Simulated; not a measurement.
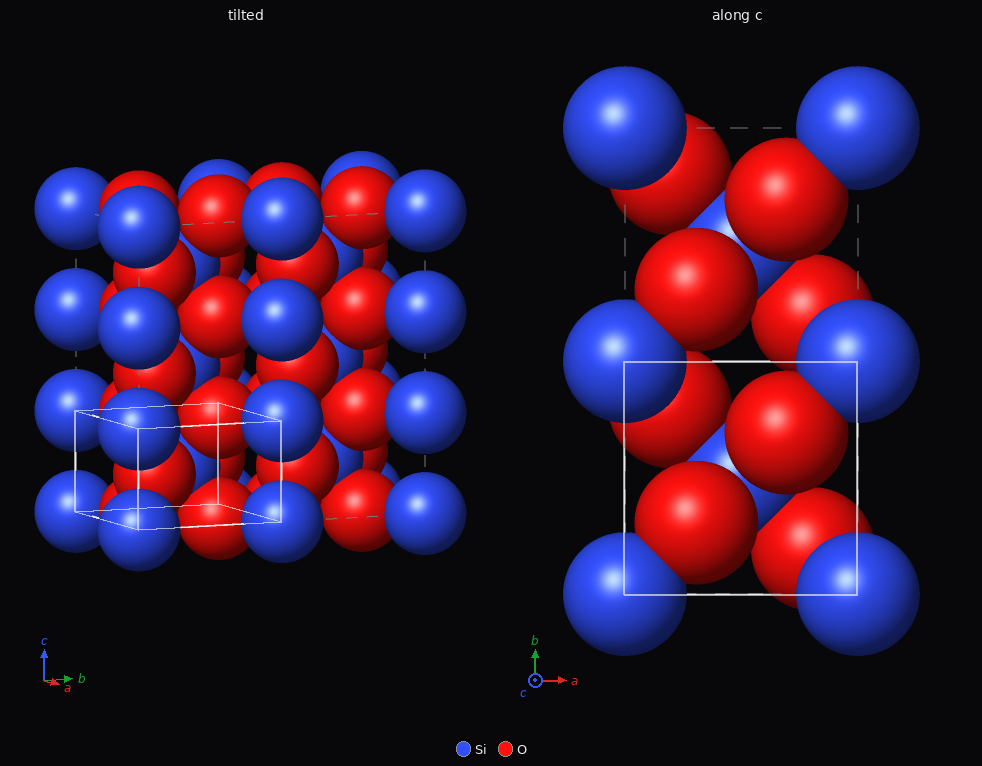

This space-filling model is shown slightly off an axis and along the c axis. 1×2×3 cells are drawn; the solid outline is the conventional unit cell. Cell: a = 4.180 Å, b = 4.180 Å, c = 2.721 Å, α = 90.00°, β = 90.00°, γ = 90.00°.

Caption:

- Its composition is SiO2.
- It belongs to space group P4_2/mnm (No. 136) and has a primitive tetragonal lattice.
- The arrangement is known as rutile.
- Cell content: 2 Si, 4 O, that is 2 formula units.
- The Si atoms are each bonded to six O in a distorted octahedral arrangement at about 1.8 Å. Each O is bonded to three Si at about 1.8 Å.

The structure was taken from a structure as deposited in the Crystallography Open Database. The cell was then strained or its atoms displaced on purpose. The program was used for an electronic-structure calculation on it.

Time and hardware: the run behind this (6 atoms in its input) took 2.4 s (wall time) on 2 threads of Arm Neoverse V1, with a peak memory of 0.34 GiB. The host was shared, so the time is rough. The program was a development build.
